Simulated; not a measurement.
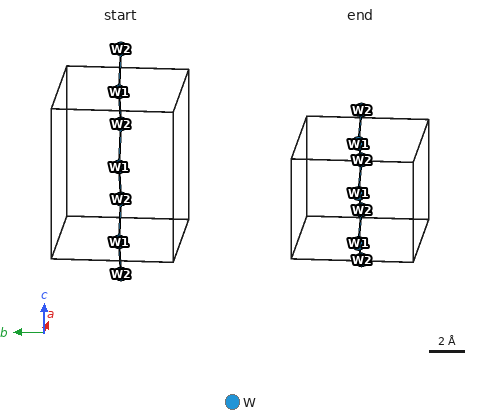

The structure of a wire of composition W before (left) and after (right) a relaxation, at one scale.

The picture is a ball-and-stick view of the 2 repeat of the cell, with the vacuum cut short, seen from a free direction.

Case: zigzag chain of atoms.

These are results of DFT PBE, scalar-relativistic, plane waves, PAW, not measurements.

The input:
```yaml
crystal:
  lattice:
    - [10.1, 0.0, 0.0]
    - [0.0, 9.3, 0.0]
    - [0.0, 0.0, 4.4664045373]
  atoms:
    - { symbol: W, position: [0.4447227161, 0.5, 0.0], spin: 1.5 }
    - { symbol: W, position: [0.5552772839, 0.5, 0.5], spin: 1.5 }
basis:
  ecutwfc: 420
kpoints:
  mp_grid: { grid: [1, 1, 15] }
hamiltonian:
  xc: pbe
scf:
  occupations: { method: gaussian, width: 0.05 }
output:
  forces: true
  stress: true
  eigenvalues: true
  populations: true
  write_density: true
  write_potential: true
  elf: true
  volumetric_format: npy
magnetization:
  spin_polarized: true
relax:
  adjacent_minimum: "off"
  f_tol: 0.01
  max_steps: 45
  cell: { fix: [a, b, alpha, beta, gamma], stress_tol: 0.03 }
```

Command:
```bash
dft run input.yaml --threads 2 --pin off --max-ram 5120MiB --backend cpu --events-out ev --progress --plain --runs-dir out
```

Question: What changed between the two?

Answer: The largest moves relative to the structure's centre, 0.32 Å, are those of W1 and W2. Along the periodic axis the drawn cell goes c 8.933 → 5.950 Å (−33.4 %). Near-neighbour distances that change, for instance: W1–W1 4.466 → 2.975 Å, W1–W2 2.497 → 2.297 Å. Among the angles between lasting bonds that change: W2–W1–W2 126.9° → 80.7°. Over 10 accepted moves (11 points after the start) the energy falls by 3.456 eV per cell of the calculation. The largest force component goes from 0.43 to 0.0091 eV/Å. At 1 point the geometry stayed and the basis and grid were re-selected for the new cell (energy shift of 1.4 meV per cell of the calculation at most each time). The program noted that the starting moments weren't kept. Cost: 5.1 min on 2 threads of Intel(R) Xeon(R) Processor @ 2.50GHz (Skylake/Cascade Lake), on a shared host, peak memory 0.66 GiB.

Limits of the set-up: the k-point mesh may be coarse for a cell with partly filled bands.
